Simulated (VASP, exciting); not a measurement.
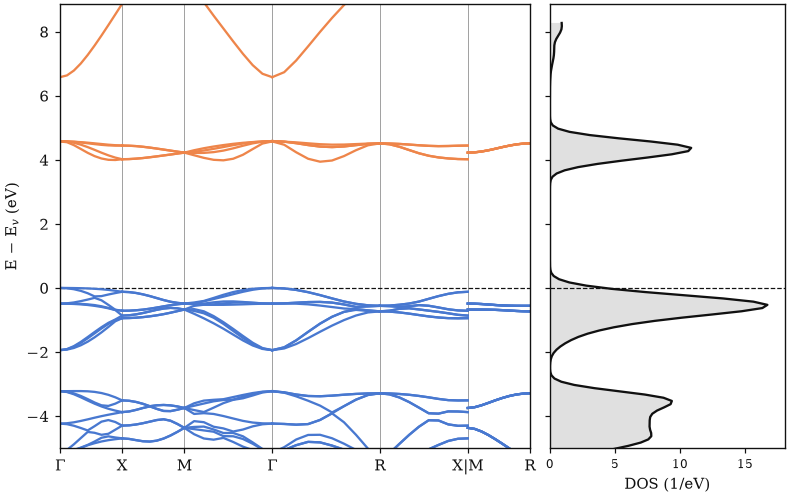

Band structure and density of states. Energies are counted from the top of the valence band. The DOS curve is built from the levels of the k mesh with Gaussians 0.55 eV wide, which also blur the band edges; ripples of that width can come from the mesh.

Which system does the plot belong to?
A. CsCl-type PbTe, space group Pm-3m (No. 221), 2 atoms in the cell (cubic a = 4.002 Å); PBE+SOC
B. rocksalt SnTe, space group Fm-3m, 2 atoms in the primitive cell (cubic a = 6.302 Å); LDA+SOC
C. MgO$_{2}$, space group Pa-3, 12 atoms in the cell (cubic a = 4.829 Å); PBE

C. The bands leave a gap. The gap along this path is 3.94 eV and indirect, from the valence-band top at Γ to the conduction-band bottom between Γ and R; the smallest direct gap is 4.06 eV, between Γ and X. At X the lowest conduction band lies only 0.08 eV higher. Two bands meet at the valence-band top at Γ: it is doubly degenerate (spin aside). The top valence band spans 0.6 eV and the lowest conduction band 0.6 eV. A simple cubic lattice: the path Γ–X–M–Γ–R–X|M–R runs through the special points of its Brillouin zone.

Method: PBE, VASP PAW PBE potentials, release 64 (Mg_GW, O_GW), no spin polarisation, no spin-orbit coupling, 6×6×6 k mesh, 550 eV cutoff (VASP).

LDA, GGA and most meta-GGA functionals understate gaps. The cell is a database's computed one.
